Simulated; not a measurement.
**Run report: ZrH2, geometry relaxation**

The run: geometry relaxation of ZrH2 (3 atoms in the cell). Method and program: DFT r2SCAN, scalar-relativistic, plane waves, PAW, no spin polarisation.

The structure derives from an entry of the Crystallography Open Database. Figures and captions count atoms from 1; the log counts them from 0 in places.

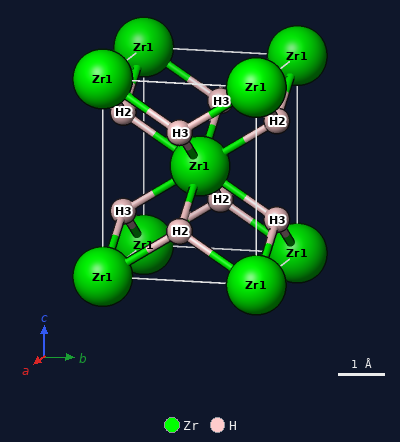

Fig. 1: The input geometry (ball-and-stick view of the cell 2 times as large as that of the calculation, set on its symmetry axes, seen slightly off an axis; atoms are numbered from 1 in the order of the input).

The input:
```yaml
crystal:
  lattice:
    - [-1.753, 1.753, 2.2275]
    - [1.753, -1.753, 2.2275]
    - [1.753, 1.753, -2.2275]
  atoms:
    - { symbol: Zr, position: [0.0, 0.0, 0.0] }
    - { symbol: H, position: [0.75, 0.25, 0.5] }
    - { symbol: H, position: [0.25, 0.75, 0.5] }
basis:
  ecutwfc: 500
kpoints:
  mp_grid: { grid: [16, 16, 16] }
hamiltonian:
  xc: r2scan
scf:
  occupations: { method: gaussian, width: 0.1 }
output:
  forces: true
  stress: true
  eigenvalues: true
  write_density: true
  write_potential: true
  elf: true
  volumetric_format: npy
relax:
  adjacent_minimum: "off"
  f_tol: 0.005
  max_steps: 80
  cell: { stress_tol: 0.05 }
```

Launched with:
```bash
dft run input.yaml --threads 1 --pin off --max-ram 2560MiB --backend cpu --events-out ev --progress --plain --runs-dir out
```

Log:
```
Engine: dft, aarch64-unknown-linux-gnu
Pseudopotentials: kind: paw
Pseudopotential: Zr, paw, valence charge 12, recommended cutoff 500 eV (meta_gga), Zr.paw
Pseudopotential: H, paw, valence charge 1, recommended cutoff 500 eV (meta_gga), H.paw
Functional definition: r2SCAN
  parameter k0 = 0.174
  parameter k1 = 0.065
  parameter a1 = 4.9479
  exchange = r2scan_x(k0 = k0, k1 = k1, a1 = a1)
  correlation = r2scan_c
Crystal: 3 atoms, lattice volume = 27.381 Å³
Basis set: ecut = 500 eV, 685 PW (Γ), exchange–correlation on 100×100×100 points (64 copies of the dense FFT grid, shifted against one another)
Bands: 11, of which v1, the nominal top of the filled ones, is band 7 counted from 1 (6 counted from 0)
Symmetry: 16 space group operations
Space group: I4/mmm (ITA 139), of the structure as read, at distance tolerance 3.0e-5 Å
k-points: 349 of 4096
Non-local potential: Zr, projectors of the file, l = 0: 3, l = 1: 2, l = 2: 2, l = 3: 2
Non-local potential: H, projectors of the file, l = 0: 2, l = 1: 1
PAW form: soft (Blöchl's): semilocal exchange-correlation on the pseudo side does not see the compensation charge
PAW frozen core: Zr, regenerated for the run's functional (the file was generated under x = pbe(κ = 0.804, μ = 0.2195149727645171), c = pbe(β = 0.06672455060314922))
PAW one-centre angular grid: Zr, 590 points (default); XC on 160 Gauss nodes
PAW one-centre angular grid: H, 302 points (default); XC on 160 Gauss nodes
Initial density: superposition of atomic densities (neutral atoms: chi_scale 0, normalization atom), corrected by the library's trained network
Initial wavefunctions: pseudopotential atomic-orbital guess
Functional: x = r2scan, c = r2scan; τ floored in thin density (d = 2e-4 eV/Å³)
SCF iter   1: F=—  HF=-4228.788588 eV  |F-HF|=—  |Δ(HF+E_count)|=         —  Δρ=7.86e-3  dr2=1.29e-2  dr2_τ=1.72e-2  ethr=1.77e-3  ⟨swp⟩=5.0  Hψ=20667  notcnv=0
preconditioner: auto → none  [metal: Δε(μ)=0.019 eV  Ē_g=8.386 eV  σ=0.100 eV  W_gap=0.11  n_scr=8 (ndim 8)  ℏωp=17.4 eV  f_vac=0.000  D(μ)=0.49/eV (n_scr^D=0)  sad-step TF]
SCF iter   2: F=—  HF=-4228.825375 eV  |F-HF|=—  |Δ(HF+E_count)|=   3.68e-2  Δρ=5.48e-3  dr2=6.13e-3  dr2_τ=1.96e-4  ethr=9.19e-5  ⟨swp⟩=2.4  Hψ=10262  notcnv=0
SCF iter   3: F=—  HF=-4228.826128 eV  |F-HF|=—  |Δ(HF+E_count)|=   7.54e-4  Δρ=1.97e-3  dr2=8.77e-4  dr2_τ=4.03e-5  ethr=4.38e-5  ⟨swp⟩=2.1  Hψ=7082  notcnv=0
SCF iter   4: F=—  HF=-4228.826121 eV  |F-HF|=—  |Δ(HF+E_count)|=   7.13e-6  Δρ=5.44e-4  dr2=6.55e-5  dr2_τ=1.77e-6  ethr=6.26e-6  ⟨swp⟩=2.0  Hψ=4900  notcnv=0
SCF iter   5: F=—  HF=-4228.826135 eV  |F-HF|=—  |Δ(HF+E_count)|=   1.37e-5  Δρ=5.06e-5  dr2=4.38e-7  dr2_τ=6.42e-8  ethr=4.68e-7  ⟨swp⟩=2.2  Hψ=5526  notcnv=0
SCF iter   6: F=—  HF=-4228.826135 eV  |F-HF|=—  |Δ(HF+E_count)|=   1.75e-7  Δρ=3.01e-5  dr2=1.74e-7  dr2_τ=8.91e-9  ethr=7.14e-10  ⟨swp⟩=10.2  Hψ=27912  notcnv=0
SCF iter   7: F=-4228.826135 eV  HF=-4228.826135 eV  |F-HF|=3.41e-10  |Δ(HF+E_count)|=   6.21e-8  Δρ=3.30e-6  dr2=2.24e-9  dr2_τ=1.08e-10  ethr=7.14e-10  ⟨swp⟩=9.1  Hψ=21928  notcnv=0
SCF 1 converged in 7 iterations: F = -4228.826135 eV  dr2 = 2.24e-9
  greatest PAW one-centre occupation: 0.989 electrons in one spin orbital (limit 2), on the Zr atom at site 0 (counted from 0), in its partial waves of l = 0
relax step   1: F+E_penalty+E_count = -4228.82613505 eV  Δ(F+E_penalty+E_count) = +0.000e0 eV  max|allowed force component| = 1.446e-19 eV/Å  Δτ_max = 0.0000 Å  P = +0.594 GPa  Ω = 27.381 Å³  (7 SCF iters, dr2 threshold 1.00e-7 eV, accepted)
Crystal: 3 atoms, lattice volume = 27.702 Å³
Initial density: handed on by an earlier stage of this run
Initial wavefunctions: those handed on with the density
iter 1 solved again at ethr=2.42e-6 eV; its pass at ethr=3.10e-3 eV (dr2=3.39e-4 eV) is discarded
SCF iter   1: F=—  HF=-4228.821365 eV  |F-HF|=—  |Δ(HF+E_count)|=         —  Δρ=1.27e-3  dr2=3.34e-4  dr2_τ=2.33e-3  ethr=2.42e-6  ⟨swp⟩=2.2  Hψ=26723  notcnv=0
preconditioner: auto → none  [metal: Δε(μ)=0.031 eV  Ē_g=8.231 eV  σ=0.100 eV  W_gap=0.17  n_scr=8 (ndim 8)  ℏωp=17.3 eV  f_vac=0.000  D(μ)=0.47/eV (n_scr^D=0)]
SCF iter   2: F=—  HF=-4228.825663 eV  |F-HF|=—  |Δ(HF+E_count)|=   4.30e-3  Δρ=7.07e-4  dr2=8.62e-5  dr2_τ=7.08e-6  ethr=2.38e-6  ⟨swp⟩=2.0  Hψ=6297  notcnv=0
SCF iter   3: F=—  HF=-4228.825674 eV  |F-HF|=—  |Δ(HF+E_count)|=   1.04e-5  Δρ=1.39e-4  dr2=2.36e-6  dr2_τ=1.00e-6  ethr=6.16e-7  ⟨swp⟩=2.4  Hψ=4954  notcnv=0
SCF iter   4: F=-4228.825677 eV  HF=-4228.825677 eV  |F-HF|=2.33e-7  |Δ(HF+E_count)|=   2.94e-6  Δρ=3.57e-5  dr2=1.44e-7  dr2_τ=5.83e-9  ethr=2.14e-9  ⟨swp⟩=11.3  Hψ=29313  notcnv=0
SCF 2 converged in 4 iterations: F = -4228.825677 eV  dr2 = 1.44e-7
relax step   2: F+E_penalty+E_count = -4228.82567682 eV  Δ(F+E_penalty+E_count) = +4.582e-4 eV  max|allowed force component| = 2.711e-19 eV/Å  Δτ_max = 0.0000 Å  P = -1.202 GPa  Ω = 27.702 Å³  energy of the carried Pulay correction = -1.908e-4 eV  (4 SCF iters, dr2 threshold 3.00e-7 eV, rejected (line search))
Crystal: 3 atoms, lattice volume = 27.469 Å³
iter 1 solved again at ethr=1.16e-6 eV; its pass at ethr=3.10e-3 eV (dr2=1.63e-4 eV) is discarded
SCF iter   1: F=—  HF=-4228.825012 eV  |F-HF|=—  |Δ(HF+E_count)|=         —  Δρ=8.05e-4  dr2=1.45e-4  dr2_τ=8.38e-4  ethr=1.16e-6  ⟨swp⟩=2.1  Hψ=25829  notcnv=0
preconditioner: auto → none  [metal: Δε(μ)=0.031 eV  Ē_g=8.311 eV  σ=0.100 eV  W_gap=0.17  n_scr=8 (ndim 8)  ℏωp=17.4 eV  f_vac=0.000  D(μ)=0.47/eV (n_scr^D=0)]
SCF iter   2: F=—  HF=-4228.826766 eV  |F-HF|=—  |Δ(HF+E_count)|=   1.75e-3  Δρ=4.35e-4  dr2=3.48e-5  dr2_τ=2.53e-6  ethr=1.04e-6  ⟨swp⟩=2.0  Hψ=6293  notcnv=0
SCF iter   3: F=—  HF=-4228.826766 eV  |F-HF|=—  |Δ(HF+E_count)|=   1.59e-7  Δρ=5.36e-5  dr2=3.72e-7  dr2_τ=6.40e-7  ethr=2.48e-7  ⟨swp⟩=2.0  Hψ=4792  notcnv=0
SCF iter   4: F=—  HF=-4228.826766 eV  |F-HF|=—  |Δ(HF+E_count)|=   1.24e-7  Δρ=1.75e-5  dr2=3.57e-8  dr2_τ=1.73e-9  ethr=2.66e-9  ⟨swp⟩=2.9  Hψ=6349  notcnv=0
SCF iter   5: F=—  HF=-4228.826766 eV  |F-HF|=—  |Δ(HF+E_count)|=   4.37e-8  Δρ=5.87e-6  dr2=6.41e-9  dr2_τ=6.23e-10  ethr=2.55e-10  ⟨swp⟩=2.9  Hψ=6298  notcnv=0
SCF iter   6: F=—  HF=-4228.826766 eV  |F-HF|=—  |Δ(HF+E_count)|=   5.33e-9  Δρ=1.84e-6  dr2=6.55e-10  dr2_τ=2.65e-11  ethr=4.58e-11  ⟨swp⟩=2.0  Hψ=4932  notcnv=0
SCF iter   7: F=-4228.826766 eV  HF=-4228.826766 eV  |F-HF|=1.46e-11  |Δ(HF+E_count)|=  5.15e-10  Δρ=3.15e-7  dr2=1.89e-11  dr2_τ=6.75e-13  ethr=1.00e-12  ⟨swp⟩=4.9  Hψ=19234  notcnv=0
SCF 3 converged in 7 iterations: F = -4228.826766 eV  dr2 = 1.89e-11
relax step   3: F+E_penalty+E_count = -4228.82676589 eV  Δ(F+E_penalty+E_count) = -6.308e-4 eV  max|allowed force component| = 1.446e-19 eV/Å  Δτ_max = 0.0000 Å  P = +0.038 GPa  Ω = 27.469 Å³  energy of the carried Pulay correction = -5.525e-5 eV  (7 SCF iters, accepted)
Crystal: 3 atoms, lattice volume = 27.468 Å³
iter 1 solved again at ethr=5.51e-9 eV; its pass at ethr=3.10e-3 eV (dr2=7.71e-7 eV) is discarded
SCF iter   1: F=—  HF=-4228.826734 eV  |F-HF|=—  |Δ(HF+E_count)|=         —  Δρ=1.01e-4  dr2=1.08e-6  dr2_τ=3.69e-5  ethr=5.51e-9  ⟨swp⟩=3.0  Hψ=27755  notcnv=0
preconditioner: auto → none  [metal: Δε(μ)=0.032 eV  Ē_g=8.300 eV  σ=0.100 eV  W_gap=0.18  n_scr=8 (ndim 8)  ℏωp=17.4 eV  f_vac=0.000  D(μ)=0.47/eV (n_scr^D=0)]
SCF iter   2: F=—  HF=-4228.826792 eV  |F-HF|=—  |Δ(HF+E_count)|=   5.75e-5  Δρ=6.37e-5  dr2=5.41e-7  dr2_τ=7.49e-8  ethr=5.51e-9  ⟨swp⟩=2.7  Hψ=6545  notcnv=0
SCF iter   3: F=—  HF=-4228.826792 eV  |F-HF|=—  |Δ(HF+E_count)|=   2.90e-7  Δρ=3.70e-5  dr2=1.74e-7  dr2_τ=4.49e-9  ethr=3.87e-9  ⟨swp⟩=1.0  Hψ=3839  notcnv=0
SCF iter   4: F=-4228.826792 eV  HF=-4228.826792 eV  |F-HF|=1.64e-11  |Δ(HF+E_count)|=   1.82e-7  Δρ=2.19e-6  dr2=8.90e-10  dr2_τ=9.92e-11  ethr=2.04e-10  ⟨swp⟩=6.7  Hψ=23706  notcnv=0
SCF 4 converged in 4 iterations: F = -4228.826792 eV  dr2 = 8.90e-10
relax step   4: F+E_penalty+E_count = -4228.82679208 eV  Δ(F+E_penalty+E_count) = -2.619e-5 eV  max|allowed force component| = 1.084e-19 eV/Å  Δτ_max = 0.0000 Å  P = +0.011 GPa  Ω = 27.468 Å³  energy of the carried Pulay correction = -5.602e-5 eV  (4 SCF iters, dr2 threshold 2.85e-8 eV, accepted)
Initial wavefunctions: pseudopotential atomic-orbital guess (no wavefunctions were taken with the density)
iter 1 solved again at ethr=2.19e-8 eV; its pass at ethr=3.10e-3 eV (dr2=3.07e-6 eV) is discarded
SCF iter   1: F=—  HF=-4228.826845 eV  |F-HF|=—  |Δ(HF+E_count)|=         —  Δρ=5.67e-5  dr2=2.71e-8  dr2_τ=1.36e-7  ethr=2.19e-8  ⟨swp⟩=3.3  Hψ=32894  notcnv=0
preconditioner: auto → none  [metal: Δε(μ)=0.032 eV  Ē_g=8.301 eV  σ=0.100 eV  W_gap=0.18  n_scr=8 (ndim 8)  ℏωp=17.4 eV  f_vac=0.000  D(μ)=0.47/eV (n_scr^D=0)]
SCF iter   2: F=—  HF=-4228.826850 eV  |F-HF|=—  |Δ(HF+E_count)|=   5.29e-6  Δρ=2.84e-5  dr2=6.76e-9  dr2_τ=8.53e-8  ethr=1.94e-10  ⟨swp⟩=2.8  Hψ=6651  notcnv=0
SCF iter   3: F=—  HF=-4228.826852 eV  |F-HF|=—  |Δ(HF+E_count)|=   2.02e-6  Δρ=1.30e-6  dr2=3.44e-10  dr2_τ=1.21e-10  ethr=4.83e-11  ⟨swp⟩=2.0  Hψ=6305  notcnv=0
SCF iter   4: F=-4228.826852 eV  HF=-4228.826852 eV  |F-HF|=2.50e-10  |Δ(HF+E_count)|=   1.15e-9  Δρ=5.38e-7  dr2=2.61e-11  dr2_τ=6.72e-12  ethr=1.00e-12  ⟨swp⟩=4.8  Hψ=18788  notcnv=0
SCF 5 converged in 4 iterations: F = -4228.826852 eV  dr2 = 2.61e-11
relax step   5: F+E_penalty+E_count = -4228.82685198 eV  Δ(F+E_penalty+E_count) = -5.990e-5 eV  max|allowed force component| = 7.228e-20 eV/Å  Δτ_max = 0.0000 Å  P = +0.012 GPa  Ω = 27.468 Å³  stress off target by 2.27e-2 GPa  SCF on the basis re-selected at this cell (its energy is not comparable with the rows above)  (4 SCF iters)
```

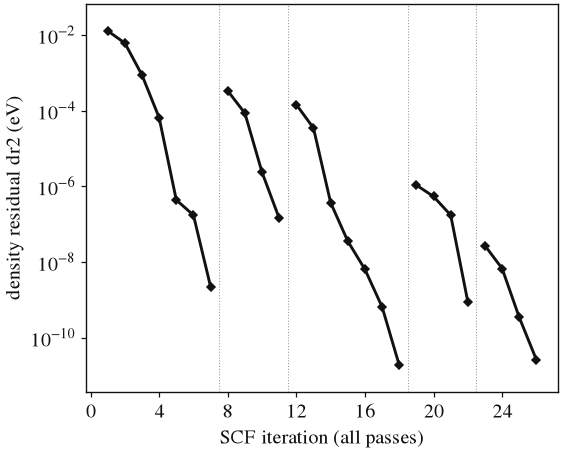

Fig. 2: Convergence of the self-consistent field: density residual dr2 against the SCF iteration. The dotted lines part the SCF passes of the relaxation: geometry steps, rejected trials and re-solves on a re-selected basis. The 5 passes take 4 to 7 iterations each, 26 in all.

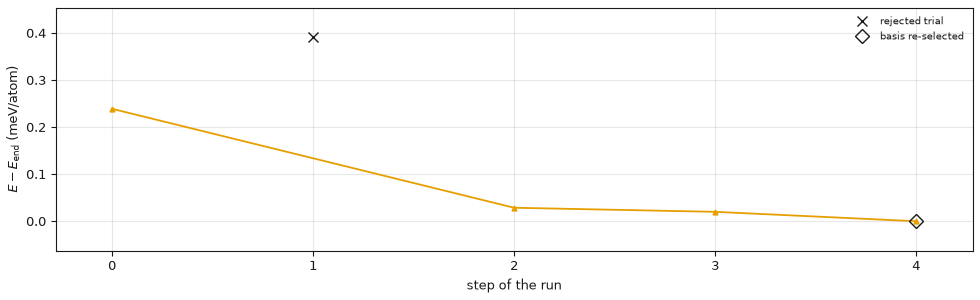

Fig. 3: Progress of the relaxation, step by step (the first geometry is step 0 here and step 1 in the log).

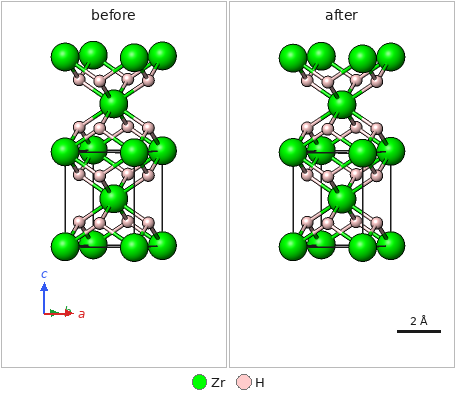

Fig. 4: Before (left) and after (right) the relaxation, at one scale (ball-and-stick view of the cell 2 times as large as that of the calculation, set on its symmetry axes, repeated 1 × 1 × 2, seen at an oblique angle). After 3 geometry steps the energy has fallen by 0.2 meV per atom. All forces vanish by symmetry, so only the cell relaxes. Pressure: 0.59 GPa at the start and 0.01 GPa at the end. The line search rejected the trial step at point 1 (counted from 0) and went back. No atom moves by more than 0.005 Å relative to the cell. The drawn cell changes as follows: a = b 3.506 → 3.522 Å (+0.5 %), c 4.455 → 4.429 Å (−0.6 %); the volume changes by +0.3 %. The space group stays I4/mmm (No. 139). A last SCF at the same geometry on a re-selected plane-wave basis shifts the energy by next to nothing (0.0 meV per atom). (Atoms are counted from 1 in the order of the input.)

```
basis re-selected at this cell: Δ(F+E_penalty+E_count) = -5.990e-5 eV, ΔP = +0.001 GPa vs the last step (what re-selecting the basis moved, of the pressure what is left beyond the Pulay correction that the steps carried, after the strain that the cell walked since its last selection, with what the two solves' SCF thresholds leave and, on support functions, any second-order correction that the steps lacked; it is no measure of the basis error at this ecutwfc). This SCF's stress stands 2.27e-2 GPa from its target on what of the cell is left free (relax.cell.stress_tol is 5.00e-2 GPa) and its largest allowed force component is 7.23e-20 eV/Å (relax.f_tol is 5.00e-3 eV/Å): within both
SCF converged after 4 iterations
Free energy (F): -4228.826852 eV
Harris-Foulkes:  -4228.826852 eV  (|F-HF|=2.50e-10)
Internal energy: -4228.824508 eV  (E = F + TS)
E sigma→0 (E₀):  -4228.825680 eV
Entropy (-TS):   -0.002344 eV (-0.781 meV/atom)
Fermi energy:    13.151596 eV
--- Per-component energies (eV) ---
  E_band       = -117.724251
  E_kinetic    = 362.512980
  E_local      = -659.855494  (includes V_loc(G=0)·N_el)
  E_nonlocal   = 81.553385
  E_hartree    = 202.577746
  E_xc         = -175.551910
  E_vxc        = -238.687269  (∫ρ·V_xc dr)
  E_paw        = -2971.836054  (= ΣΔE_a)
  E_vpaw       = -81.994388  (= ΣTr[D̂ρ^β])
  E_aug_tail   = -0.000918  (compensation charges beyond the density's cutoff)
  E_vtau       = 13.592031  (kinetic-family band-sum trace: ∫τ·v_τ [+ j·A + Jᵃ·Aᵃ] dr)
  E_ewald      = -1068.059502
  E_core_change = -0.164742  (= ΣΔE_core)
  E_smearing   = -0.002344  (= −TS)
  E_closure    = 0.000000  (closes the sum)
  Σ components = -4228.826852   (vs F -4228.826852, Δ=0.00e0)
--- Forces (eV/Å), atoms counted from 1 ---
  atom   1  Zr    -0.00000000     0.00000000     0.00000000
  atom   2  H     -0.00000000     0.00000000     0.00000000
  atom   3  H     -0.00000000     0.00000000     0.00000000
  max |Σ_I F_I| component: 2.17e-19 eV/Å
--- Stress (GPa, compression-positive) ---
        0.006955       0.000000       0.000000
        0.000000       0.006955       0.000000
        0.000000       0.000000       0.022690
  P = ⅓ Tr σ = 0.0122 GPa (0.122 kbar)
--- Band table (eV; the first three rows and the last of 349) ---
  k-point 0: bands = ["-37.9666", "-15.0091", "-15.0091", "-14.9735", "2.7822", "11.4727", "12.6405", "12.6405", "13.5426", "14.7546", "16.0117"]
  k-point 1: bands = ["-37.9626", "-15.0386", "-15.0138", "-14.9833", "2.9106", "10.6557", "12.7489", "13.5971", "13.6015", "14.6355", "15.9283"]
  k-point 2: bands = ["-37.9512", "-15.1214", "-15.0275", "-15.0113", "3.2852", "9.5867", "13.0712", "13.7805", "14.1602", "15.0779", "15.8692"]
  k-point 348: bands = ["-37.8288", "-15.6479", "-15.3228", "-15.3228", "5.4811", "8.8862", "9.6344", "17.0287", "17.1679", "17.1679", "19.3729"]
--- Relaxed structure (4 steps of the walk, 3 accepted, 1 SCFs on fresh bases) ---
  F+E_penalty+E_count = -4228.82685198 eV   max|allowed force component| = 7.228e-20 eV/Å   (the final SCF, on the basis selected at the relaxed cell)
  cell:  # Å, volume = 27.4683 Å³
    - [-1.7609498260372165, 1.7609498260372165, 2.2145120992109573]
    - [1.7609498260372165, -1.7609498260372165, 2.2145120992109573]
    - [1.7609498260372165, 1.7609498260372165, -2.2145120992109573]
  atoms:
    - { symbol: Zr, position: [4.821484361238789e-36, -2.0450656401418293e-36, 4.577700000920413e-36] }
    - { symbol: H, position: [0.7499999999999999, 0.25, 0.5] }
    - { symbol: H, position: [0.25, 0.7499999999999999, 0.5] }
```

Trajectory as extended XYZ (Å, eV, eV/Å), 5 frames, from step=1 to step=5:
```
3
Lattice="-1.7530 1.7530 2.2275 1.7530 -1.7530 2.2275 1.7530 1.7530 -2.2275" Properties=species:S:1:pos:R:3:forces:R:3 step=1 energy=-4228.82614 pressure_GPa=0.59
Zr    0.0000    0.0000    0.0000    0.0000   0.0000   0.0000
H     0.0000    1.7530    1.1138    0.0000   0.0000   0.0000
H     1.7530    0.0000    1.1138    0.0000   0.0000   0.0000
3
Lattice="-1.7680 1.7680 2.2156 1.7680 -1.7680 2.2156 1.7680 1.7680 -2.2156" Properties=species:S:1:pos:R:3:forces:R:3 step=2 energy=-4228.82568 pressure_GPa=-1.20 accepted=F
Zr    0.0000    0.0000    0.0000    0.0000   0.0000   0.0000
H     0.0000    1.7680    1.1078    0.0000   0.0000   0.0000
H     1.7680    0.0000    1.1078    0.0000   0.0000   0.0000
3
Lattice="-1.7595 1.7595 2.2183 1.7595 -1.7595 2.2183 1.7595 1.7595 -2.2183" Properties=species:S:1:pos:R:3:forces:R:3 step=3 energy=-4228.82677 pressure_GPa=0.04
Zr    0.0000    0.0000    0.0000    0.0000   0.0000   0.0000
H     0.0000    1.7595    1.1092    0.0000   0.0000   0.0000
H     1.7595    0.0000    1.1092    0.0000   0.0000   0.0000
3
Lattice="-1.7610 1.7610 2.2145 1.7610 -1.7610 2.2145 1.7610 1.7610 -2.2145" Properties=species:S:1:pos:R:3:forces:R:3 step=4 energy=-4228.82679 pressure_GPa=0.01
Zr    0.0000    0.0000    0.0000    0.0000   0.0000   0.0000
H     0.0000    1.7610    1.1073    0.0000   0.0000   0.0000
H     1.7610    0.0000    1.1073    0.0000   0.0000   0.0000
3
Lattice="-1.7610 1.7610 2.2145 1.7610 -1.7610 2.2145 1.7610 1.7610 -2.2145" Properties=species:S:1:pos:R:3:forces:R:3 step=5 energy=-4228.82685 pressure_GPa=0.01
Zr    0.0000    0.0000    0.0000    0.0000   0.0000   0.0000
H     0.0000    1.7610    1.1073    0.0000   0.0000   0.0000
H     1.7610    0.0000    1.1073    0.0000   0.0000   0.0000
```

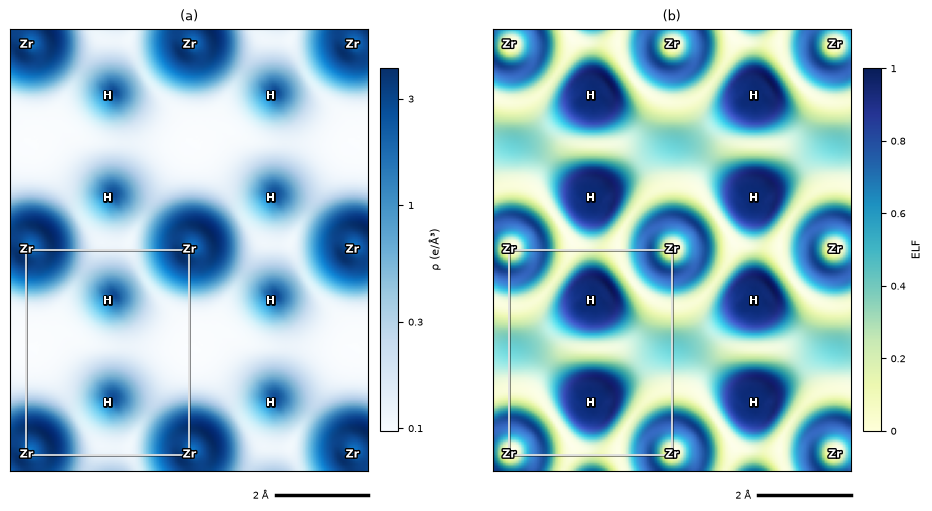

Fig. 5: (a) valence charge density (pseudo); (b) ELF on the (010) plane of the conventional cell. The plane passes through Zr and H nuclei. Zr–H (2.08 Å): ρ at the midpoint is about 0.49 e/Å³, with its minimum of 0.32 e/Å³ about 1.2 Å from Zr; the ELF climbs to about 1 towards the hydrogen. Away from the nuclei the density in this plane falls to 0.1 e/Å³ at its lowest. The strong features right at Zr lie inside the PAW spheres (semicore, d or f shells) and say nothing about bonding. The plotted fields are those of the smooth pseudo-waves, so they aren't physical inside the PAW spheres.

Summary:

```tsv
quantity	value
outcome	converged
space group (tolerance 0.01 Å)	I4/mmm (139)
electrons treated	14
free energy	−4228.8269 eV
Fermi energy	13.152 eV
gap on the k-point mesh	none (metallic)
pressure	0.01 GPa
final volume	27.47 Å³
largest force (length of the vector) at the end	under 0.001 eV/Å
final cell	a = 3.333 Å, b = 3.333 Å, c = 3.333 Å, α = 116.20°, β = 116.20°, γ = 96.71°
hardware	1 thread of Arm Neoverse V1, 112 GiB of memory available, shared host
wall time	86 s
peak memory	0.5 GiB
```
